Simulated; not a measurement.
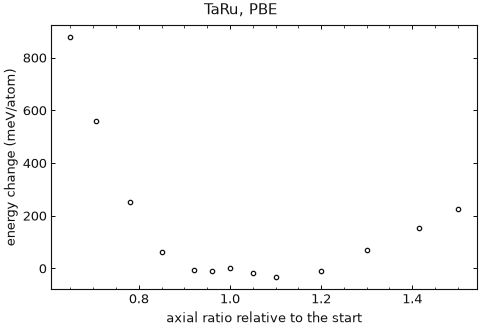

The plot gives the computed energy change against relative axial ratio for TaRu, space group Pm-3m (No. 221).

Structure:
```xyz
2
Lattice="3.1870 0.0000 0.0000 0.0000 3.1870 0.0000 0.0000 0.0000 3.1870" Properties=species:S:1:pos:R:3 pbc="T T T"
Ta    1.5935    1.5935    1.5935
Ru    0.0000    0.0000    0.0000
```

Calculation: deformation of a crystal at fixed volume, lengths along the axis scaled against those across it, fractional coordinates fixed, by plane-wave density functional theory with PAW datasets, free energies less that of the undisturbed cell, pressure positive in compression; scalar-relativistic. Level: PBE, no spin polarisation.

```csv
setting,value
wave cutoff,420 eV
k mesh,16×16×16
occupations,Methfessel–Paxton
smearing width,0.02 eV
k shift,"(0, 0, 0) (mesh steps)"
start,as given
path,tetragonal
axis direction,"(0, 0, 1) (Cartesian unit vector)"
```

From this curve and the settings, what does the calculation give for the pressure at the same points?

The pressure goes from 18.5 GPa at relative axial ratio 0.650 to −2.6 GPa at 1.500, not monotonically, with a low of −3.2 GPa at 1.050, and changes sign near 0.82.

| axial ratio relative to the start | pressure (GPa) |
| --- | --- |
| 0.650 | 18.5 |
| 0.707 | 9.4 |
| 0.780 | 1.9 |
| 0.850 | −1.7 |
| 0.920 | −2.8 |
| 0.960 | −3.1 |
| 1.000 | −3.1 |
| 1.050 | −3.2 |
| 1.100 | −3.1 |
| 1.200 | −2.7 |
| 1.300 | −2.6 |
| 1.414 | −2.9 |
| 1.500 | −2.6 |

Keep in mind: narrow smearing for a metal; reference crystal is not relaxed.

Timing: 13 of the runs behind this (PBE single point; inputs of 2 atoms) needed 5.5 to 12 s of wall time each (median 8.3 s), on one thread of Intel Xeon Platinum 8375C (Ice Lake). Launch command: `dft run input.yaml --threads 1 --pin off --max-ram 2560MiB --backend cpu --events-out ev --progress --plain --runs-dir out`. The hosts were shared, so the times are rough. The program was a development build.
